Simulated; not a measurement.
**Geometry relaxation of Ge16HCCl3 (part 1 of 4)**

- system: Ge16HCCl3 (slab, 21 atoms in the cell)
- method: DFT PBE+D3(BJ), scalar-relativistic, plane waves, PAW, no spin polarisation

The structure derives from an entry of the Crystallography Open Database. The input holds or restrains some coordinates. It belongs to a series of runs on one base structure; here: 1 CHCl3 a cell, flat, over a hollow Ge-Ge site. Figures and captions count atoms from 1; the log counts them from 0 in places.

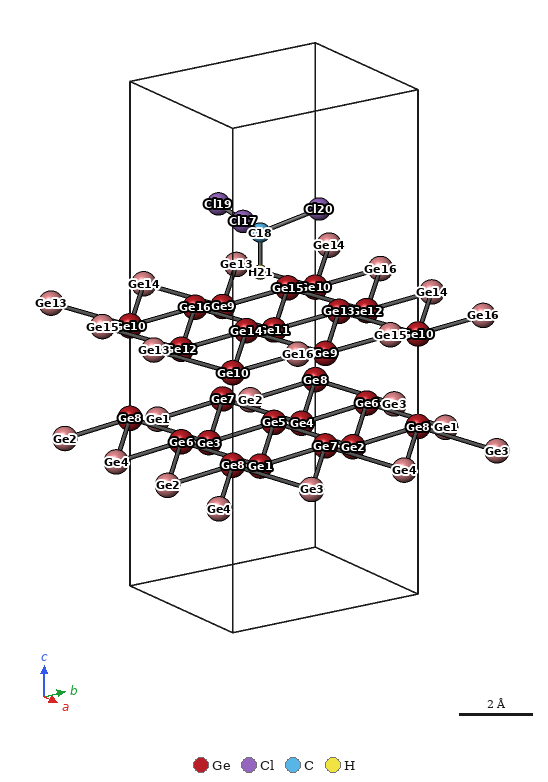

**Figure 1.** The input geometry (ball-and-stick view of the cell of the calculation, with the vacuum cut short, seen slightly off an axis; neighbours outside the cell are drawn fainter; atoms are numbered from 1 in the order of the input). An atom can appear more than once, as a periodic image.

**Key numbers**

| quantity | value |
| --- | --- |
| outcome | converged under the restraints of the input |
| electrons treated | 250 |
| free energy | −72223.9430 eV |
| work function, top face | 4.99 eV |
| work function, bottom face | 4.62 eV |
| Fermi energy | −0.710 eV |
| gap on the k-point mesh | none (metallic) |
| final volume | 1339.90 Å³ |
| work function (upper face) | 4.99 eV |
| largest force (length of the vector) at the end, held atoms and coordinates included | 0.142 eV/Å |
| hardware | 4 threads of Intel Xeon @ 2.50GHz (Skylake/Cascade Lake), 16 GiB of memory available, shared host |
| wall time | 5.8 min (CPU time 22 min) |
| peak memory | 2.8 GiB |

Warnings of the run: the structure was made exactly symmetric; the exchange-correlation potential is rough where the density is thin.

**Input**
```yaml
crystal:
  lattice:
    - [8.0601468051, 0.0, 0.0]
    - [-4.0300734025, 6.9802918914, 0.0]
    - [0.0, 0.0, 23.8152764426]
  atoms:
    - { symbol: Ge, position: [0.6666666667, 0.3333333333, 0.3359188385] }
    - { symbol: Ge, position: [0.6666666667, 0.8333333333, 0.3359188385] }
    - { symbol: Ge, position: [0.1666666667, 0.3333333333, 0.3359188385] }
    - { symbol: Ge, position: [0.1666666667, 0.8333333333, 0.3359188385] }
    - { symbol: Ge, position: [0.5, 0.5, 0.3704611748] }
    - { symbol: Ge, position: [0.5, 0.0, 0.3704611748] }
    - { symbol: Ge, position: [0.0, 0.5, 0.3704611748] }
    - { symbol: Ge, position: [0.0, 0.0, 0.3704611748] }
    - { symbol: Ge, position: [0.0, 0.5, 0.479301029] }
    - { symbol: Ge, position: [0.0, 0.0, 0.479301029] }
    - { symbol: Ge, position: [0.5, 0.5, 0.479301029] }
    - { symbol: Ge, position: [0.5, 0.0, 0.479301029] }
    - { symbol: Ge, position: [0.8333333333, 0.6666666667, 0.5120090106] }
    - { symbol: Ge, position: [0.8333333333, 0.1666666667, 0.5120090106] }
    - { symbol: Ge, position: [0.3333333333, 0.6666666667, 0.5120090106] }
    - { symbol: Ge, position: [0.3333333333, 0.1666666667, 0.5120090106] }
    - { symbol: Cl, position: [0.7602086116, 0.188557407, 0.6355473625] }
    - { symbol: C, position: [0.6666666667, 0.3333333333, 0.6106599755] }
    - { symbol: Cl, position: [0.4283553983, 0.239802819, 0.6355473625] }
    - { symbol: Cl, position: [0.8114501246, 0.5716448187, 0.6355473625] }
    - { symbol: H, position: [0.6666666667, 0.3333333333, 0.5640764306] }
basis:
  ecutwfc: 420
kpoints:
  mp_grid: { grid: [3, 3, 1] }
hamiltonian:
  xc: pbe
  dispersion: d3bj
scf:
  occupations: { method: gaussian, width: 0.1 }
output:
  forces: true
  eigenvalues: true
  write_density: true
  write_potential: true
  elf: true
  volumetric_format: npy
relax:
  adjacent_minimum: "off"
  f_tol: 0.04
  max_steps: 100
  constraints: [{ sites: [0, 1, 2, 3, 4, 5, 6, 7] }]
efield:
  axis: 3
  dipole_correction: true
  ramp_width: 0.04
```

Command:
```bash
dft run input.yaml --threads 4 --pin off --max-ram 12288MiB --backend cpu --events-out ev --progress --plain --runs-dir out
```

**Log**
```
Warning: the atoms were moved onto the symmetric positions of the space group found under crystal.symmetry.tolerance 1.0e-5 (fractional; no operation is sought that the atoms, as they stand in a round, miss by more than twice it, and no atom is moved by as much as it), and the run uses the moved positions. Before a round's move an operation carried an atom to 8.94e-5 Å from where it should land, the largest such distance. Atom 16 (counting from 0) moved farthest, by 5.90e-5 Å; the longest move in fractions of the cell, of whichever atom, is 0.94 of the tolerance, in 1 round. To run the atoms as typed, lower crystal.symmetry.tolerance until the operations that they miss are no longer found, or set crystal.symmetry.detect: false (a key that needs symmetry detection or time reversal refuses this as the deck is read). The positions used, in the order of the run's atom list: position: [0.6666666666666666, 0.3333333333333333, 0.3359188385]; position: [0.6666666666666666, 0.8333333333333335, 0.3359188385]; position: [0.1666666666666666, 0.3333333333333333, 0.3359188385]; position: [0.16666666666666657, 0.8333333333333334, 0.3359188385]; position: [0.49999999999999994, 0.5000000000000001, 0.3704611748]; position: [0.49999999999999994, 4.581871203450448e-17, 0.3704611748]; position: [-7.709884468321774e-17, 0.5000000000000001, 0.3704611748]; position: [-7.709884468321774e-17, 4.581871203450448e-17, 0.3704611748]; position: [-7.709884468321774e-17, 0.5000000000000001, 0.479301029]; position: [-7.709884468321774e-17, 4.581871203450448e-17, 0.479301029]; position: [0.49999999999999994, 0.5000000000000001, 0.479301029]; position: [0.49999999999999994, 4.581871203450448e-17, 0.479301029]; position: [0.8333333333333333, 0.6666666666666667, 0.5120090106]; position: [0.8333333333333333, 0.16666666666666674, 0.5120090106]; position: [0.33333333333333326, 0.6666666666666667, 0.5120090106]; position: [0.33333333333333326, 0.16666666666666674, 0.5120090106]; position: [0.7602001622333332, 0.1885532872333334, 0.6355473625]; position: [0.6666666666666666, 0.3333333333333333, 0.6106599755]; position: [0.428353125, 0.23979983776666675, 0.6355473625]; position: [0.8114467127666666, 0.571646875, 0.6355473625]; position: [0.6666666666666666, 0.3333333333333333, 0.5640764306]; The lattice was moved too: crystal.lattice keeps the space group found at crystal.symmetry.tolerance 1.0e-5 only nearly: the operation that it misses by the most changes a squared length by the fraction 1.73e-11. The run uses the lattice that is a stretch of the typed one, with no rotation, onto the one that keeps every operation to a double's rounding (on a very oblique basis the stretch itself rounds by more); the deck's lattice vector that moved farthest moved by 4.02e-11 Å. To run the lattice as typed, set crystal.symmetry.detect: false, as for the atoms. crystal.lattice made exact, in Å and degrees: [[8.060146805071952, -2.8867390872445327e-11, 0.0], [-4.030073402510976, 6.980291891438724, 0.0], [0.0, 0.0, 23.8152764426]]. Pasted over the deck's crystal.lattice, beside positions in fractional coordinates, it runs the same cell (given as lengths and angles, that cell in the form's own orientation, a rigid turn of the misfit's size from the one run here, for which a checkpoint.post_process_only pass over this run's state can be refused: where this run relaxes nothing, give such a pass this deck's own crystal.lattice, as typed; behind a relaxation, as crystal.lattice, the state's own cell, identity.cell in its checkpoint.json), and a matrix so pasted ends this notice, except on a very skew basis of the lattice, where the rounding of the pasted numbers themselves can read as a misfit: the cell is then moved again, and that move is told again. The lattice as run is in this notice's lattice.as_run_ang field (Run.prep()["deck_notices"] in Python, the deck_notice line of an events file, deck_notices of dft run --dry-run=json, or deck_notices in record.json in the deck's checkpoint.write directory).
Engine: dft, x86_64-unknown-linux-gnu
Pseudopotentials: kind: paw
Pseudopotential: Ge, paw, valence charge 14, recommended cutoff 420 eV (normal), Ge.paw
Pseudopotential: Cl, paw, valence charge 7, recommended cutoff 420 eV (normal), Cl.paw
Pseudopotential: C, paw, valence charge 4, recommended cutoff 420 eV (normal), C.paw
Pseudopotential: H, paw, valence charge 1, recommended cutoff 420 eV (normal), H.paw
Functional definition: PBE
  parameter kappa = 0.804
  parameter beta = 0.06672455060314922
  exchange = pbe_x(kappa = kappa, mu = beta*pi^2/3)
  correlation = pbe_c(beta = beta)
Crystal: 21 atoms, lattice volume = 1339.899 Å³
Basis set: ecut = 420 eV, 26197 PW (Γ), exchange–correlation on 108×108×320 points (8 copies of the dense FFT grid, shifted against one another)
Bands: 150, of which v1, the nominal top of the filled ones, is band 125 counted from 1 (124 counted from 0)
Symmetry: 3 space group operations
Space group: P3 (ITA 143), of the structure as read, at distance tolerance 1.1e-4 Å
k-points: 3 of 9 (time reversal used)
Non-local potential: Ge, projectors of the file, l = 0: 2, l = 1: 2, l = 2: 3, l = 3: 1
Non-local potential: Cl, projectors of the file, l = 0: 2, l = 1: 2, l = 2: 2
Non-local potential: C, projectors of the file, l = 0: 2, l = 1: 2, l = 2: 1
Non-local potential: H, projectors of the file, l = 0: 2, l = 1: 1
PAW form: soft (Blöchl's): semilocal exchange-correlation on the pseudo side does not see the compensation charge
PAW one-centre angular grid: Ge, 590 points (default); XC on 64 Gauss nodes
PAW one-centre angular grid: Cl, 110 points (default); XC on 64 Gauss nodes
PAW one-centre angular grid: C, 110 points (default); XC on 64 Gauss nodes
PAW one-centre angular grid: H, 110 points (default); XC on 64 Gauss nodes
Initial density: superposition of atomic densities (neutral atoms: chi_scale 0, normalization atom), corrected by the library's trained network
Initial wavefunctions: pseudopotential atomic-orbital guess
Functional: x = pbe(κ = 0.804, μ = 0.2195149727645171), c = pbe(β = 0.06672455060314922)
SCF iter   1: F=—  HF=-72223.546802 eV  |F-HF|=—  |Δ(HF+E_count)|=         —  Δρ=1.97e-3  dr2=2.84e-1  ethr=1.77e-3  p=0.002 e·Å  D=2.63e-4 V/Å  ΔV_dip=-0.01 eV  dr2_dipole=8.18e-2  V_vac-E_F(+/−)=4.67/4.68 eV  ⟨swp⟩=6.7  Hψ=1689  notcnv=0  defer=7
efield: sawtooth ramp at fractional position 0.9657 (placed from the atoms, in the widest stretch of the axis that holds none; the zero of the levels goes with the place), width 0.0400; the density the first Hamiltonian is built on has a dipole p = 0.002 e·Å; the dipole correction subtracts the counter field D = 2.63e-4 V/Å, which shifts the + side's vacuum level by -0.01 eV against the − side's; the planar-averaged density in the ramp window peaks in size at 1.1e-5 e/Å³
preconditioner: auto → LDOS  [insulator: Δε(μ)=0.354 eV  Ē_g=20.650 eV  σ=0.100 eV  W_gap=0.52  n_scr=212 (ndim 8)  ℏωp=16.0 eV  f_vac=0.617  D(μ)=6.21/eV (n_scr^D=12)  ε∞_Penn≈1.6  β→1.0]
SCF iter   2: F=—  HF=-72223.487200 eV  |F-HF|=—  |Δ(HF+E_count)|=   5.96e-2  Δρ=1.87e-3  dr2=1.24e-1  ethr=1.14e-4  p=0.212 e·Å  D=2.87e-2 V/Å  ΔV_dip=-0.68 eV  dr2_dipole=2.37e-2  V_vac-E_F(+/−)=3.99/4.68 eV  ⟨swp⟩=2.0  Hψ=669  notcnv=0  defer=55
SCF iter   3: F=—  HF=-72223.476415 eV  |F-HF|=—  |Δ(HF+E_count)|=   1.08e-2  Δρ=1.04e-3  dr2=2.33e-2  ethr=4.94e-5  p=0.184 e·Å  D=2.49e-2 V/Å  ΔV_dip=-0.59 eV  dr2_dipole=8.63e-7  V_vac-E_F(+/−)=4.07/4.66 eV  ⟨swp⟩=2.3  Hψ=608  notcnv=0  defer=41
SCF iter   4: F=—  HF=-72223.472775 eV  |F-HF|=—  |Δ(HF+E_count)|=   3.64e-3  Δρ=5.72e-4  dr2=9.40e-3  ethr=9.30e-6  p=0.183 e·Å  D=2.47e-2 V/Å  ΔV_dip=-0.59 eV  dr2_dipole=2.13e-6  V_vac-E_F(+/−)=4.07/4.66 eV  ⟨swp⟩=3.0  Hψ=567  notcnv=0  defer=37
SCF iter   5: F=—  HF=-72223.470954 eV  |F-HF|=—  |Δ(HF+E_count)|=   1.82e-3  Δρ=2.17e-4  dr2=1.08e-3  ethr=3.76e-6  p=0.191 e·Å  D=2.58e-2 V/Å  ΔV_dip=-0.61 eV  dr2_dipole=1.41e-5  V_vac-E_F(+/−)=4.05/4.66 eV  ⟨swp⟩=2.3  Hψ=522  notcnv=0  defer=38
SCF iter   6: F=—  HF=-72223.470776 eV  |F-HF|=—  |Δ(HF+E_count)|=   1.79e-4  Δρ=5.47e-5  dr2=6.98e-5  ethr=4.32e-7  p=0.192 e·Å  D=2.59e-2 V/Å  ΔV_dip=-0.62 eV  dr2_dipole=7.97e-7  V_vac-E_F(+/−)=4.04/4.66 eV  ⟨swp⟩=3.0  Hψ=500  notcnv=0  defer=38
SCF iter   7: F=-72223.470785 eV  HF=-72223.470783 eV  |F-HF|=1.59e-6  |Δ(HF+E_count)|=   7.86e-6  Δρ=1.06e-5  dr2=1.92e-6  ethr=1.60e-8  p=0.193 e·Å  D=2.60e-2 V/Å  ΔV_dip=-0.62 eV  dr2_dipole=4.21e-8  V_vac-E_F(+/−)=4.04/4.66 eV  ⟨swp⟩=21.3  Hψ=4491  notcnv=0
SCF 1 converged in 7 iterations: F = -72223.470785 eV  dr2 = 1.92e-6
  greatest PAW one-centre occupation: 0.998 electrons in one spin orbital (limit 2), on the Ge atom at site 0 (counted from 0), in its partial waves of l = 2
relax step   1: F+E_penalty+E_count = -72223.47078497 eV  Δ(F+E_penalty+E_count) = +0.000e0 eV  max|allowed force component| = 8.077e-1 eV/Å  Δτ_max = 0.0000 Å  (7 SCF iters, dr2 threshold 4.00e-5 eV, accepted)
Initial density: handed on by an earlier stage of this run
Initial wavefunctions: those handed on with the density
iter 1 solved again at ethr=1.90e-4 eV; its pass at ethr=3.10e-3 eV (dr2=4.76e-1 eV) is discarded
SCF iter   1: F=—  HF=-72223.833775 eV  |F-HF|=—  |Δ(HF+E_count)|=         —  Δρ=7.13e-3  dr2=4.79e-1  ethr=1.90e-4  p=0.193 e·Å  D=2.60e-2 V/Å  ΔV_dip=-0.62 eV  dr2_dipole=8.09e-2  V_vac-E_F(+/−)=4.07/4.69 eV  ⟨swp⟩=1.3  Hψ=1570  notcnv=0  defer=32
efield: sawtooth ramp at fractional position 0.9657 (handed on by an earlier solve), width 0.0400; the density the first Hamiltonian is built on has a dipole p = 0.193 e·Å; the dipole correction subtracts the counter field D = 2.60e-2 V/Å, which shifts the + side's vacuum level by -0.62 eV against the − side's; the planar-averaged density in the ramp window peaks in size at 4.5e-6 e/Å³
preconditioner: auto → LDOS  [insulator: Δε(μ)=0.101 eV  Ē_g=20.613 eV  σ=0.100 eV  W_gap=0.52  n_scr=212 (ndim 8)  ℏωp=16.0 eV  f_vac=0.616  D(μ)=4.83/eV (n_scr^D=6)  ε∞_Penn≈1.6  β→1.0]
SCF iter   2: F=—  HF=-72223.877199 eV  |F-HF|=—  |Δ(HF+E_count)|=   4.34e-2  Δρ=4.67e-3  dr2=6.77e-1  ethr=1.90e-4  p=-0.023 e·Å  D=-3.06e-3 V/Å  ΔV_dip=0.07 eV  dr2_dipole=1.44e-1  V_vac-E_F(+/−)=4.65/4.57 eV  ⟨swp⟩=4.0  Hψ=839  notcnv=0  defer=34
SCF iter   3: F=—  HF=-72223.778111 eV  |F-HF|=—  |Δ(HF+E_count)|=   9.91e-2  Δρ=1.53e-3  dr2=7.63e-2  ethr=1.90e-4  p=0.090 e·Å  D=1.22e-2 V/Å  ΔV_dip=-0.29 eV  dr2_dipole=6.49e-3  V_vac-E_F(+/−)=4.41/4.70 eV  ⟨swp⟩=2.7  Hψ=651  notcnv=0  defer=49
SCF iter   4: F=—  HF=-72223.764392 eV  |F-HF|=—  |Δ(HF+E_count)|=   1.37e-2  Δρ=3.77e-4  dr2=2.68e-3  ethr=3.05e-5  p=0.084 e·Å  D=1.13e-2 V/Å  ΔV_dip=-0.27 eV  dr2_dipole=4.07e-4  V_vac-E_F(+/−)=4.40/4.67 eV  ⟨swp⟩=3.0  Hψ=543  notcnv=0  defer=49
SCF iter   5: F=—  HF=-72223.763884 eV  |F-HF|=—  |Δ(HF+E_count)|=   5.08e-4  Δρ=1.02e-4  dr2=2.48e-4  ethr=1.07e-6  p=0.074 e·Å  D=1.00e-2 V/Å  ΔV_dip=-0.24 eV  dr2_dipole=5.70e-5  V_vac-E_F(+/−)=4.43/4.67 eV  ⟨swp⟩=2.0  Hψ=573  notcnv=0  defer=50
SCF iter   6: F=-72223.763913 eV  HF=-72223.763913 eV  |F-HF|=1.88e-7  |Δ(HF+E_count)|=   2.86e-5  Δρ=3.35e-5  dr2=2.19e-5  ethr=1.63e-8  p=0.075 e·Å  D=1.01e-2 V/Å  ΔV_dip=-0.24 eV  dr2_dipole=2.83e-6  V_vac-E_F(+/−)=4.43/4.67 eV  ⟨swp⟩=19.3  Hψ=4094  notcnv=0
SCF 2 converged in 6 iterations: F = -72223.763913 eV  dr2 = 2.19e-5
relax step   2: F+E_penalty+E_count = -72223.76391257 eV  Δ(F+E_penalty+E_count) = -2.931e-1 eV  max|allowed force component| = 3.567e-1 eV/Å  Δτ_max = 0.1948 Å  (6 SCF iters, dr2 threshold 4.08e-5 eV, accepted)
[... from here on the SCF iterations and repeated set-up lines of each step are left out, up to the last step ...]
SCF 3 converged in 7 iterations: F = -72223.856109 eV  dr2 = 6.64e-7
relax step   3: F+E_penalty+E_count = -72223.85610875 eV  Δ(F+E_penalty+E_count) = -9.220e-2 eV  max|allowed force component| = 1.623e-1 eV/Å  Δτ_max = 0.2000 Å  (7 SCF iters, dr2 threshold 7.95e-6 eV, accepted)
SCF 4 converged in 7 iterations: F = -72223.904893 eV  dr2 = 4.03e-7
relax step   4: F+E_penalty+E_count = -72223.90489270 eV  Δ(F+E_penalty+E_count) = -4.878e-2 eV  max|allowed force component| = 5.197e-2 eV/Å  Δτ_max = 0.1916 Å  (7 SCF iters, dr2 threshold 5.14e-6 eV, accepted)
SCF 5 converged in 7 iterations: F = -72223.913048 eV  dr2 = 5.64e-8
relax step   5: F+E_penalty+E_count = -72223.91304767 eV  Δ(F+E_penalty+E_count) = -8.155e-3 eV  max|allowed force component| = 6.338e-2 eV/Å  Δτ_max = 0.0784 Å  (7 SCF iters, accepted)
SCF 6 converged in 9 iterations: F = -72223.917764 eV  dr2 = 3.55e-10
relax step   6: F+E_penalty+E_count = -72223.91776408 eV  Δ(F+E_penalty+E_count) = -4.716e-3 eV  max|allowed force component| = 3.235e-1 eV/Å  Δτ_max = 0.0950 Å  (9 SCF iters, accepted)
SCF 7 converged in 5 iterations: F = -72223.920453 eV  dr2 = 1.85e-5
relax step   7: F+E_penalty+E_count = -72223.92045306 eV  Δ(F+E_penalty+E_count) = -2.689e-3 eV  max|allowed force component| = 2.109e-1 eV/Å  Δτ_max = 0.0788 Å  (5 SCF iters, dr2 threshold 1.00e-4 eV, accepted)
SCF 8 converged in 5 iterations: F = -72223.922211 eV  dr2 = 5.56e-6
relax step   8: F+E_penalty+E_count = -72223.92221059 eV  Δ(F+E_penalty+E_count) = -1.758e-3 eV  max|allowed force component| = 1.440e-1 eV/Å  Δτ_max = 0.1105 Å  (5 SCF iters, dr2 threshold 1.89e-5 eV, accepted)
SCF 9 converged in 5 iterations: F = -72223.924632 eV  dr2 = 1.62e-6
relax step   9: F+E_penalty+E_count = -72223.92463193 eV  Δ(F+E_penalty+E_count) = -2.421e-3 eV  max|allowed force component| = 9.545e-2 eV/Å  Δτ_max = 0.0442 Å  (5 SCF iters, dr2 threshold 8.82e-6 eV, accepted)
SCF 10 converged in 6 iterations: F = -72223.927928 eV  dr2 = 3.41e-6
relax step  10: F+E_penalty+E_count = -72223.92792803 eV  Δ(F+E_penalty+E_count) = -3.296e-3 eV  max|allowed force component| = 1.345e-1 eV/Å  Δτ_max = 0.1536 Å  (6 SCF iters, dr2 threshold 4.00e-6 eV, accepted)
SCF 11 converged in 5 iterations: F = -72223.928828 eV  dr2 = 2.05e-6
relax step  11: F+E_penalty+E_count = -72223.92882818 eV  Δ(F+E_penalty+E_count) = -9.001e-4 eV  max|allowed force component| = 2.440e-1 eV/Å  Δτ_max = 0.1488 Å  (5 SCF iters, dr2 threshold 7.95e-6 eV, accepted)
SCF 12 converged in 5 iterations: F = -72223.933935 eV  dr2 = 2.36e-5
relax step  12: F+E_penalty+E_count = -72223.93393510 eV  Δ(F+E_penalty+E_count) = -5.107e-3 eV  max|allowed force component| = 1.302e-1 eV/Å  Δτ_max = 0.0566 Å  (5 SCF iters, dr2 threshold 5.95e-5 eV, accepted)
SCF 13 converged in 6 iterations: F = -72223.936767 eV  dr2 = 1.31e-6
relax step  13: F+E_penalty+E_count = -72223.93676662 eV  Δ(F+E_penalty+E_count) = -2.832e-3 eV  max|allowed force component| = 3.438e-2 eV/Å  Δτ_max = 0.0906 Å  (6 SCF iters, dr2 threshold 4.82e-6 eV, accepted)
SCF 14 converged in 3 iterations: F = -72223.936767 eV  dr2 = 2.61e-8
relax step  14: F+E_penalty+E_count = -72223.93676744 eV  Δ(F+E_penalty+E_count) = -8.174e-7 eV  max|allowed force component| = 3.370e-2 eV/Å  Δτ_max = 0.0000 Å  (3 SCF iters, accepted)
SCF 15 converged in 8 iterations: F = -72223.935861 eV  dr2 = 7.65e-9
relax step  15: F+E_penalty+E_count = -72223.93586112 eV  Δ(F+E_penalty+E_count) = +9.063e-4 eV  max|allowed force component| = 2.563e-1 eV/Å  Δτ_max = 0.1952 Å  (8 SCF iters, rejected (line search))
SCF 16 converged in 8 iterations: F = -72223.938865 eV  dr2 = 5.74e-9
relax step  16: F+E_penalty+E_count = -72223.93886467 eV  Δ(F+E_penalty+E_count) = -2.097e-3 eV  max|allowed force component| = 3.601e-2 eV/Å  Δτ_max = 0.0950 Å  (8 SCF iters, accepted)
SCF 17 converged in 7 iterations: F = -72223.940129 eV  dr2 = 9.18e-9
```
